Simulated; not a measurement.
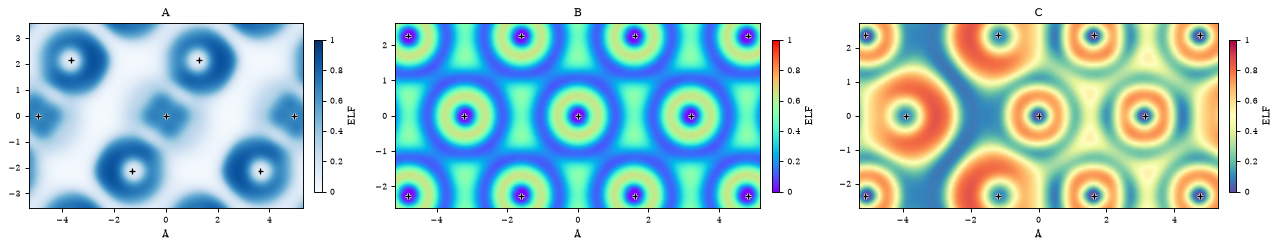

The electron localisation function of 3 systems, each on a plane through atoms (crosses mark nuclei in the plane).

All numbers below come from DFT PBEsol, scalar-relativistic, plane waves, PAW.

System 1: Ta$_{2}$Se, the (110) plane of the conventional cell. Space group P4/nmm.

System 2: Ti, the (11̄0) plane of the conventional cell. Space group Im-3m; computed without spin polarisation.

```yaml
crystal:
  lattice:
    - [3.21023, 0.00000, 0.00000]
    - [0.00000, 3.21023, 0.00000]
    - [0.00000, 0.00000, 3.21023]
  atoms:
    - { symbol: Ti, position: [0.00000, 0.00000, 0.00000] }
    - { symbol: Ti, position: [0.50000, 0.50000, 0.50000] }
```

System 3: PtSe$_{2}$, the (110) plane of the conventional cell. Space group P-3m1; a structure from a database of computed crystals, not necessarily the ambient phase; changed on purpose from its base cell (biaxial strain in the a-b plane, c and atoms relaxed: -1.0 %).

```cif
data_structure
_symmetry_space_group_name_H-M 'P 1'
_symmetry_Int_Tables_number 1
_cell_length_a 3.7218
_cell_length_b 3.7218
_cell_length_c 4.9449
_cell_angle_alpha 90.000
_cell_angle_beta 90.000
_cell_angle_gamma 120.000
_cell_volume 59.32
loop_
_atom_site_label
_atom_site_type_symbol
_atom_site_fract_x
_atom_site_fract_y
_atom_site_fract_z
_atom_site_occupancy
Pt1 Pt 0.00000 0.00000 0.00000 1
Se1 Se 0.66667 0.33333 0.73926 1
Se2 Se 0.33333 0.66667 0.26074 1
```

> Which map belongs to which system?

Panel A is system 3, PtSe$_{2}$: the plane holds Pt and Se. Pt–Se (2.51 Å): the ELF is about 0.50 at the midpoint. Panel B is system 2, Ti: the plane holds Ti. Ti–Ti (2.78 Å): the ELF is about 0.20 at the midpoint: no localised pair shows between them. Panel C is system 1, Ta$_{2}$Se: the plane holds Ta and Se. Ta–Se (2.66 Å): the ELF is about 0.40 at the midpoint.

Wall-clock times: PBEsol single point (6 atoms), 75 s on 2 threads; PBEsol cell relaxation (2 runs), 13 s to 5.2 min each on one thread. They ran on various Arm Neoverse processors. Launch command of the longest: `dft run input.yaml --threads 1 --pin off --max-ram 2560MiB --backend cpu --events-out ev --progress --plain --runs-dir out`. The times give a sense of scale, and aren't a controlled comparison. The hosts were shared, and the program was a development build.
